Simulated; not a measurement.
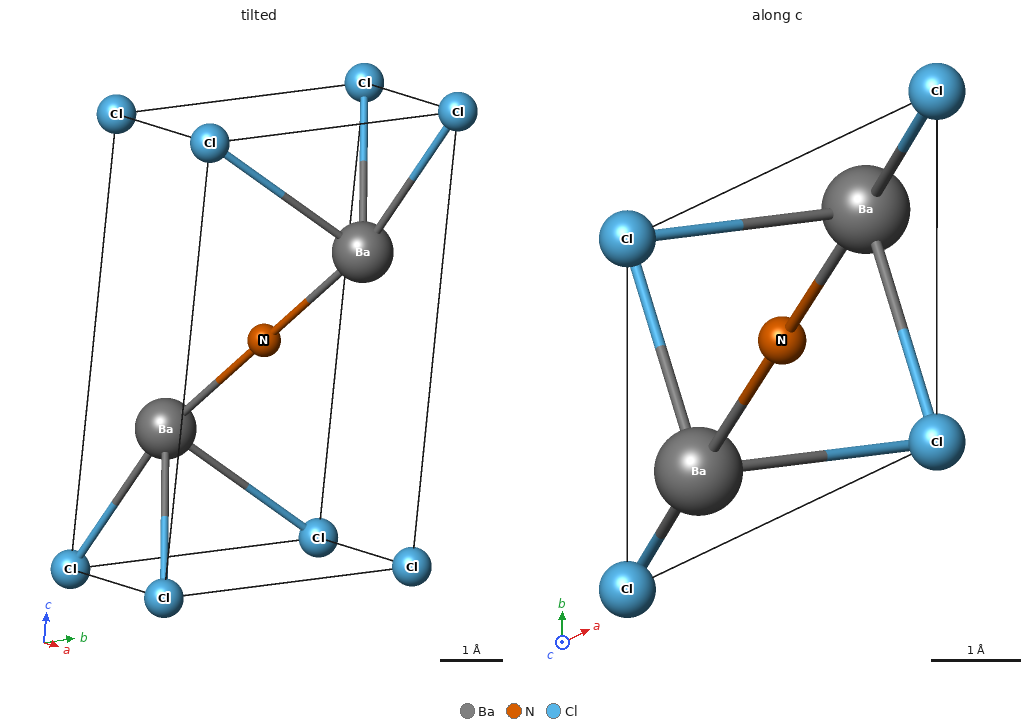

Ball-and-stick representation of a periodic structure, projected slightly off an axis and along the c axis. The unit cell is outlined; an atom on or near a face, edge or corner is repeated at each equivalent position.

Ba$_{2}$NCl, a = 4.010 Å, b = 4.105 Å, c = 7.967 Å, α = 75.54°, β = 75.66°, γ = 62.27°. The cell started as a structure listed in the Materials Project. The cell was then strained or its atoms displaced on purpose. The program was used for an electronic-structure calculation on it.

This one geometry was computed with an electronic-structure code (DFT, plane waves, PAW) at three levels of theory: HSE06, PBE and r2SCAN. It was relaxed with r2SCAN and then strained.

How does the band gap change with the level of theory?

PBE: a gap of 0.95 eV, direct; r2SCAN: a gap of 1.14 eV, direct; HSE06: a gap of 1.84 eV, direct.

Collect the results in a table.

| level | cutoff (eV) | k-mesh of the run's cell | gap (eV) | pressure (GPa) |
| --- | --- | --- | --- | --- |
| HSE06 | 420 | 6×6×6 | 1.84 | -0.2 |
| PBE | 420 | 8×8×8 | 0.95 | 0.7 |
| r2SCAN | 500 | 8×8×8 | 1.14 | 0.1 |

Gaps are taken on the k-mesh, the band path or extra points of each run.

Wall-clock times with 4 atoms in the input: PBE single point, 13 s; r2SCAN single point, 32 s; HSE06 single point, 7.2 min. They ran on 4 threads of Arm Neoverse V1. This isn't a like-for-like benchmark. The hosts were shared with other jobs. The program was a development build.
